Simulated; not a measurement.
## AlN: one change and its effect

System: AlN (8 atoms in the cell).
Method of run 1: DFT PBE, scalar-relativistic, plane waves, PAW, no spin polarisation.

The structure derives from a Materials Project entry. Text and figures count atoms from 1; the logs count them from 0 in places.

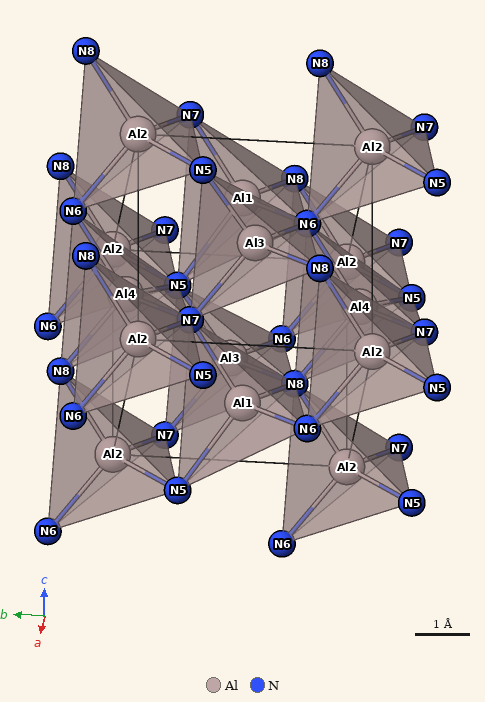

Figure 1. The structure (polyhedral view of the cell of the calculation, seen at an oblique angle; polyhedra are completed across the faces of the cell; atoms are numbered from 1 in the order of the input).

The input, run 1:
```yaml
crystal:
  lattice:
    - [4.4031742011, 0.0, 0.0]
    - [0.0, -4.4031742011, 0.0]
    - [0.0, 0.0, -4.4031742011]
  atoms:
    - { symbol: Al, position: [0.5, 0.5, 1.0] }
    - { symbol: Al, position: [0.0, 0.0, 1.0] }
    - { symbol: Al, position: [0.0, 0.5, 0.5] }
    - { symbol: Al, position: [0.5, 0.0, 0.5] }
    - { symbol: "N", position: [0.75, 0.75, 0.6989005] }
    - { symbol: "N", position: [0.25, 0.25, 0.75] }
    - { symbol: "N", position: [0.25, 0.75, 0.25] }
    - { symbol: "N", position: [0.75, 0.25, 0.25] }
basis:
  ecutwfc: 420
kpoints:
  mp_grid: { grid: [6, 6, 6] }
hamiltonian:
  xc: pbe
scf:
  occupations: { method: gaussian, width: 0.05 }
output:
  forces: true
  stress: true
  eigenvalues: true
```

Command:
```bash
dft run input.yaml --threads 1 --pin off --max-ram 2560MiB --backend cpu --events-out ev --progress --plain --runs-dir out
```

Hardware: 1 thread of AMD EPYC (Zen 3), 32 GiB of memory available, shared host.

Output, shortened to warnings, some set-up lines, iterations and results (run 1):
```
Basis set: ecut = 420 eV, 1743 PW (Γ), exchange–correlation on 60×60×60 points (8 copies of the dense FFT grid, shifted against one another)
Symmetry: 4 space group operations
k-points: 52 of 216 (time reversal used)
Initial density: superposition of atomic densities (neutral atoms: chi_scale 0, normalization atom), corrected by the library's trained network
[...]
SCF iter   1: F=—  HF=-3696.377197 eV  |F-HF|=—  |Δ(HF+E_count)|=         —  Δρ=9.00e-4  dr2=5.10e-4  ethr=1.77e-3  ⟨swp⟩=7.4  Hψ=7341  notcnv=0
SCF iter   2: F=—  HF=-3696.377457 eV  |F-HF|=—  |Δ(HF+E_count)|=   2.60e-4  Δρ=4.82e-4  dr2=1.63e-4  ethr=1.59e-6  ⟨swp⟩=2.0  Hψ=2422  notcnv=0
SCF iter   3: F=—  HF=-3696.377614 eV  |F-HF|=—  |Δ(HF+E_count)|=   1.57e-4  Δρ=1.73e-4  dr2=2.23e-5  ethr=5.09e-7  ⟨swp⟩=2.0  Hψ=1675  notcnv=0
SCF iter   4: F=—  HF=-3696.377817 eV  |F-HF|=—  |Δ(HF+E_count)|=   2.03e-4  Δρ=4.61e-5  dr2=1.57e-6  ethr=6.96e-8  ⟨swp⟩=2.2  Hψ=1769  notcnv=0
SCF iter   5: F=—  HF=-3696.377817 eV  |F-HF|=—  |Δ(HF+E_count)|=   1.77e-8  Δρ=1.74e-5  dr2=2.93e-7  ethr=4.91e-9  ⟨swp⟩=2.0  Hψ=1670  notcnv=0
SCF iter   6: F=-3696.377817 eV  HF=-3696.377817 eV  |F-HF|=9.13e-9  |Δ(HF+E_count)|=   6.11e-8  Δρ=5.02e-6  dr2=2.07e-8  ethr=3.13e-10  ⟨swp⟩=7.8  Hψ=4823  notcnv=0
SCF 1 converged in 6 iterations: F = -3696.377817 eV  dr2 = 2.07e-8
SCF converged after 6 iterations
Free energy (F): -3696.377817 eV
Harris-Foulkes:  -3696.377817 eV  (|F-HF|=9.13e-9)
Internal energy: -3696.377817 eV  (E = F + TS)
E sigma→0 (E₀):  -3696.377817 eV
Fermi energy:    8.439247 eV
--- Per-component energies (eV) ---
  E_band       = 55.068949
  E_kinetic    = 634.349816
  E_local      = -904.729282  (includes V_loc(G=0)·N_el)
  E_nonlocal   = 221.685434
  E_hartree    = 313.427627
  E_xc         = -406.259395
  E_vxc        = -430.411711  (∫ρ·V_xc dr)
  E_paw        = -2380.294642  (= ΣΔE_a)
  E_vpaw       = -92.678101  (= ΣTr[D̂ρ^β])
  E_aug_tail   = 0.000390  (compensation charges beyond the density's cutoff)
  E_ewald      = -1174.557766
  E_smearing   = -0.000000  (= −TS)
  E_closure    = 0.000000  (closes the sum)
  Σ components = -3696.377817   (vs F -3696.377817, Δ=0.00e0)
--- Forces (eV/Å), atoms counted from 1 ---
  atom   1  Al     0.23254645    -0.23254645     0.54682286
  atom   2  Al    -0.23254645     0.23254645     0.54682286
  atom   3  Al     0.75833777     0.75833777     0.92303973
  atom   4  Al    -0.75833777    -0.75833777     0.92303973
  atom   5  N     -0.00000000     0.00000000    -4.07874934
  atom   6  N      0.00000000     0.00000000    -0.12022118
  atom   7  N     -0.00000000     0.00000000     0.62963678
  atom   8  N      0.00000000     0.00000000     0.62963678
  max |Σ_I F_I| component: 2.82e-5 eV/Å
--- Stress (GPa, compression-positive) ---
        2.562378       3.657495       0.000000
        3.657495       2.562378      -0.000000
        0.000000      -0.000000      -0.254691
  P = ⅓ Tr σ = 1.6234 GPa (16.234 kbar)
```

Run 2 used a changed input.

The two runs side by side:

| quantity | run 1 | run 2 |
| --- | --- | --- |
| outcome | converged | converged |
| free energy per atom (eV) | −462.0472 | −462.3103 |
| gap on the mesh (eV) | 3.11 | 3.11 |
| pressure (GPa) | 1.62 | −2.44 |
| largest force (eV/Å) | 4.079 | 4.082 |
| SCF iterations | 6 | 6 |
| irreducible k-points | 52 | 52 |
| plane waves at Γ | 1743 | 1743 |
| wall time (shared host) | 8.2 s | 8.3 s |

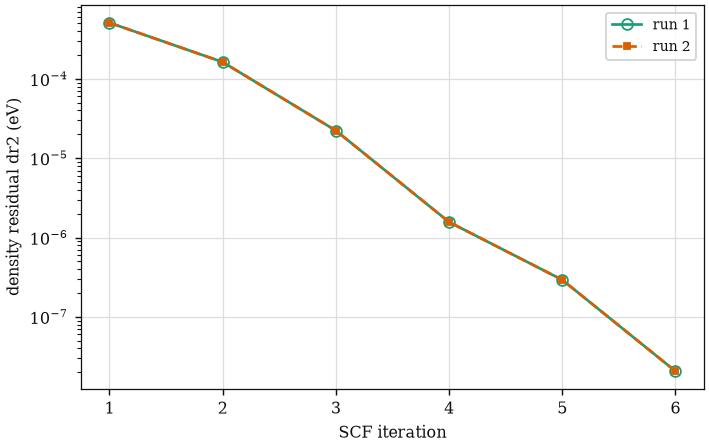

Figure 2. Convergence of the two runs: density residual dr2 against the SCF iteration. Run 1 takes 6 iterations in all, and run 2 takes 6.

What was changed in the input?

The change (lines with − go, lines with + come):
```diff
+  dispersion: d3bj
```

The total energies belong to different models, so their difference says nothing on which is more stable or more accurate. The pressure goes from 1.62 to −2.44 GPa. The dispersion correction adds attraction between all atoms, which pulls the cell inwards and lowers the pressure. The number of SCF iterations is the same.

Output, shortened to warnings, some set-up lines, iterations and results (run 2):
```
Basis set: ecut = 420 eV, 1743 PW (Γ), exchange–correlation on 60×60×60 points (8 copies of the dense FFT grid, shifted against one another)
Symmetry: 4 space group operations
k-points: 52 of 216 (time reversal used)
Initial density: superposition of atomic densities (neutral atoms: chi_scale 0, normalization atom), corrected by the library's trained network
[...]
SCF iter   1: F=—  HF=-3698.482151 eV  |F-HF|=—  |Δ(HF+E_count)|=         —  Δρ=9.00e-4  dr2=5.10e-4  ethr=1.77e-3  ⟨swp⟩=7.4  Hψ=7341  notcnv=0
SCF iter   2: F=—  HF=-3698.482411 eV  |F-HF|=—  |Δ(HF+E_count)|=   2.60e-4  Δρ=4.82e-4  dr2=1.63e-4  ethr=1.59e-6  ⟨swp⟩=2.0  Hψ=2422  notcnv=0
SCF iter   3: F=—  HF=-3698.482568 eV  |F-HF|=—  |Δ(HF+E_count)|=   1.57e-4  Δρ=1.73e-4  dr2=2.23e-5  ethr=5.09e-7  ⟨swp⟩=2.0  Hψ=1675  notcnv=0
SCF iter   4: F=—  HF=-3698.482771 eV  |F-HF|=—  |Δ(HF+E_count)|=   2.03e-4  Δρ=4.61e-5  dr2=1.57e-6  ethr=6.96e-8  ⟨swp⟩=2.2  Hψ=1769  notcnv=0
SCF iter   5: F=—  HF=-3698.482771 eV  |F-HF|=—  |Δ(HF+E_count)|=   1.77e-8  Δρ=1.74e-5  dr2=2.93e-7  ethr=4.91e-9  ⟨swp⟩=2.0  Hψ=1670  notcnv=0
SCF iter   6: F=-3698.482771 eV  HF=-3698.482771 eV  |F-HF|=9.13e-9  |Δ(HF+E_count)|=   6.11e-8  Δρ=5.02e-6  dr2=2.07e-8  ethr=3.13e-10  ⟨swp⟩=7.8  Hψ=4823  notcnv=0
SCF 1 converged in 6 iterations: F = -3698.482771 eV  dr2 = 2.07e-8
SCF converged after 6 iterations
Free energy (F): -3698.482771 eV
Harris-Foulkes:  -3698.482771 eV  (|F-HF|=9.13e-9)
Internal energy: -3698.482771 eV  (E = F + TS)
E sigma→0 (E₀):  -3698.482771 eV
Fermi energy:    8.439247 eV
--- Per-component energies (eV) ---
  E_band       = 55.068949
  E_kinetic    = 634.349816
  E_local      = -904.729282  (includes V_loc(G=0)·N_el)
  E_nonlocal   = 221.685434
  E_hartree    = 313.427627
  E_xc         = -406.259395
  E_vxc        = -430.411711  (∫ρ·V_xc dr)
  E_paw        = -2380.294642  (= ΣΔE_a)
  E_vpaw       = -92.678101  (= ΣTr[D̂ρ^β])
  E_aug_tail   = 0.000390  (compensation charges beyond the density's cutoff)
  E_ewald      = -1174.557766
  E_disp       = -2.104954  (pairwise vdW)
  E_smearing   = -0.000000  (= −TS)
  E_closure    = 0.000000  (closes the sum)
  Σ components = -3698.482771   (vs F -3698.482771, Δ=0.00e0)
--- Forces (eV/Å), atoms counted from 1 ---
  atom   1  Al     0.23238842    -0.23238842     0.54712260
  atom   2  Al    -0.23238842     0.23238842     0.54712260
  atom   3  Al     0.75826773     0.75826773     0.92289879
  atom   4  Al    -0.75826773    -0.75826773     0.92289879
  atom   5  N     -0.00000000     0.00000000    -4.08157044
  atom   6  N      0.00000000     0.00000000    -0.11971957
  atom   7  N     -0.00000000     0.00000000     0.63063772
  atom   8  N      0.00000000     0.00000000     0.63063772
  max |Σ_I F_I| component: 2.82e-5 eV/Å
--- Stress (GPa, compression-positive) ---
       -1.500664       3.651722       0.000000
        3.651722      -1.500664      -0.000000
        0.000000      -0.000000      -4.315501
  P = ⅓ Tr σ = -2.4389 GPa (-24.389 kbar)
```
